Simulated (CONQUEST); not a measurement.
## A series of single points on WC

System: WC (P-6m2, 4 atoms in the cell).
Method: Kohn-Sham DFT of a periodic cell, PBEsol, PseudoDojo NC PBEsol, no spin polarisation (CONQUEST 1.3).

The 7 runs differ only in the geometry, by an even scaling of the cell at fixed fractional positions. The structure derives from an entry of the Crystallography Open Database.

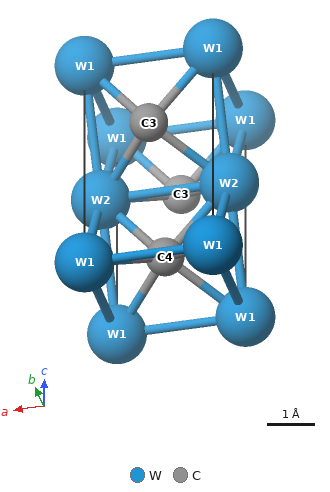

Figure 1. The structure of run 4 (ball-and-stick view of the cell of the calculation, seen at an oblique angle; atoms are numbered from 1 in the order of the input). An atom can appear more than once, as a periodic image.

**Input of run 4**
```
IO.Title WC
IO.Coordinates coords.dat
IO.FractionalAtomicCoords T
IO.Iprint 2
IO.Iprint_init 1
General.NumberOfSpecies 2
General.PseudopotentialType hamann
AtomMove.TypeOfRun static
AtomMove.FullStress T
Grid.PointsAlongX 32
Grid.PointsAlongY 32
Grid.PointsAlongZ 48
DM.SolutionMethod diagon
Diag.MPMesh T
Diag.GammaCentred T
Diag.MPMeshX 9
Diag.MPMeshY 9
Diag.MPMeshZ 5
Diag.kT 0.00183747
minE.SCTolerance 1e-6
SC.MaxIters 100
IO.AtomChargeOutput T
%block ChemicalSpeciesLabel
1 183.850 W
2 12.010 C
%endblock
```

Command:
```bash
OMP_NUM_THREADS=1 Conquest
```

Lattice vectors (Å) and fractional positions of run 4:
```
   2.836600    0.000000    0.000000
   0.000000    2.906500    0.000000
   0.000000    0.000000    5.034206
W   0.000000  0.000000  0.000000
W   0.000000  0.500000  0.500000
C   0.500000  0.000000  0.666667
C   0.500000  0.500000  0.166667
```

Run 5 has the same physical settings and fractional positions; its lattice vectors (Å) are:
```
   2.855386    0.000000    0.000000
   0.000000    2.925749    0.000000
   0.000000    0.000000    5.067546
```

**Results, with one run withheld**

```tsv
run	volume per atom (Å³)	free energy per atom, from the lowest run given (meV)	pressure (GPa)
1	9.754	68.54	33.16
2	9.961	32.68	22.21
3	10.169	10.30	12.58
4	10.376	0.00	3.63
5	10.584	?	?
6	10.791	10.75	−11.51
7	10.999	30.01	−18.05
```

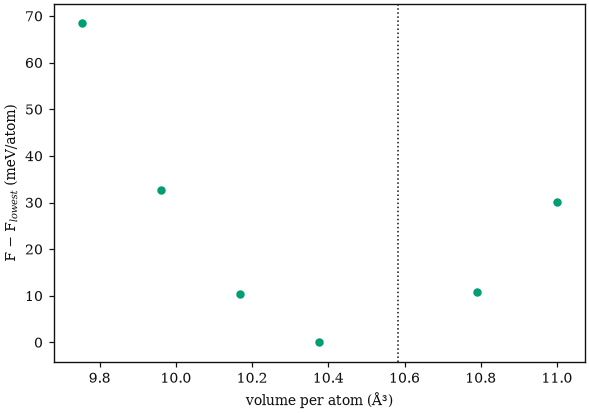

Figure 2. Free energy per atom of the runs given; the dotted line marks run 5.

Estimate the energy of run 5 from the others.

A cubic polynomial in V^(−2/3) (the Birch–Murnaghan form), fitted to the 6 runs given, misses them by at most 0.06 meV per atom. With x = V^(−2/3) − 0.21088 Å⁻², it reads F = 1.4046 + 2602.7 x + 6.8261e+05 x² + 5.0087e+05 x³ (meV per atom). At run 5 it gives 0.50 meV per atom, and the run itself gives 0.68. The slope of the fit gives a pressure −dF/dV of −4.34 GPa there, and the run prints −4.27 GPa. The two needn't agree exactly: the fit is approximate, and the printed stress carries an error of its own. The fit has its minimum at 10.468 Å³ per atom, where V d²F/dV² gives 404 GPa. Cell shape and fractional positions are held, so this is the stiffness under even scaling; the relaxed bulk modulus wasn't computed.

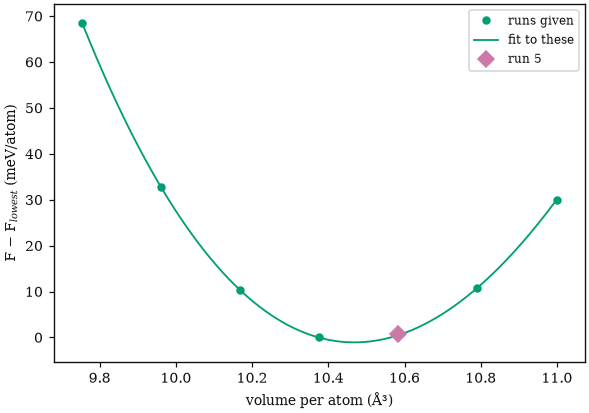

Figure 3. The fit and the withheld run.

**Some lines of the output (run 5)**
```
[...]
          DFT Total Energy                 :      -163.529191922546090 Ha
          Free Energy (E-TS)               :      -163.664564493397393 Ha
          DFT Total Energy                 :      -163.663936207154336 Ha
          Free Energy (E-TS)               :      -163.664495315223064 Ha
          DFT Total Energy                 :      -163.663768431191500 Ha
          Free Energy (E-TS)               :      -163.664340834222230 Ha
          DFT Total Energy                 :      -163.664109560781498 Ha
          Free Energy (E-TS)               :      -163.664337083322522 Ha
          DFT Total Energy                 :      -163.664113561415320 Ha
          Free Energy (E-TS)               :      -163.664337174024212 Ha
          DFT Total Energy                 :      -163.664113748162549 Ha
      | Free Energy as E-TS      =      -163.664337174024212 Ha
      |* DFT total energy        =      -163.664113748162549 Ha
    force: Average pressure:     -4.27234660 GPa
```

Notes: Spin–orbit coupling is left out, which matters for W. With a small basis of atomic orbitals these values can differ much from converged plane-wave results.

Timing: 7 timed runs behind this (PBEsol equation of state) took 4.1 to 5.2 min of wall time each (median 4.6 min), on one thread of AMD EPYC 7R43 (Zen 3). The hosts were shared with other jobs, which can slow a run.
